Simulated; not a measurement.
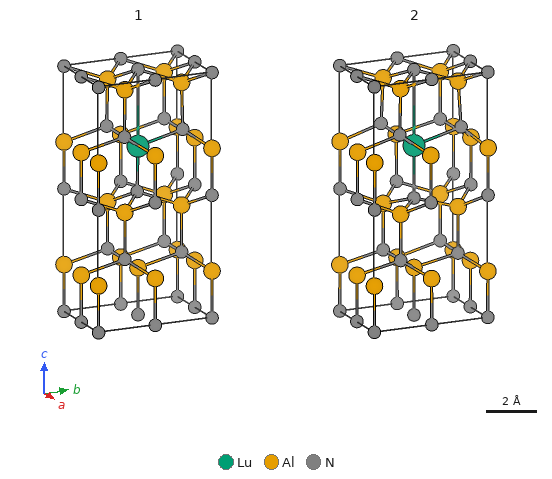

Two geometries of a defect cell of composition LuAl15N16, drawn at one scale. One is the start of a relaxation, the other its converged end. The picture is a ball-and-stick view of the cell of the calculation (origin shifted), seen slightly off an axis.

Level of theory: DFT PBEsol, scalar-relativistic, plane waves, PAW. (plane-wave cutoff 420 eV; k-point mesh 2 × 2 × 2; occupations gaussian; smearing width 0.02 eV; no spin polarisation; atoms relaxed in a fixed cell; force threshold 0.03 eV/Å; at most 40 steps)

Question: Which one is relaxed?

Answer: Structure 2 is the relaxed one. Atoms near the defect were shaken at random by about 0.03 Å in each direction, so part of the fall in energy undoes that. The energy falls by 2.268 eV per cell of the calculation in 3 accepted moves (4 points after the start). The largest force component goes from 8 to 0.027 eV/Å. 1 step only repeated the SCF at the same geometry. An N atom moves most: 0.27 Å roughly along −c. By element the largest moves are N 0.27 Å, Al 0.07 Å, Lu 0.05 Å. The cell stays as it was. Some distances before and after: Lu–N 1.845 → 2.131 Å, Lu–N 1.857 → 2.063 Å, Lu–N 1.940 → 2.063 Å, Al–Lu 3.015 → 3.126 Å. Bond angles that change, for instance: N–Al–N 110.7° → 101.9°, N–Al–N 109.6° → 101.9°, Lu–N–Al 110.4° → 102.7°. The run took 16 s on 8 threads of Arm Neoverse V1 (shared host), peak memory 1.6 GiB.

Limits of the set-up: the periodic images lie only 6.2 Å apart, so the values are limited by the cell's size.
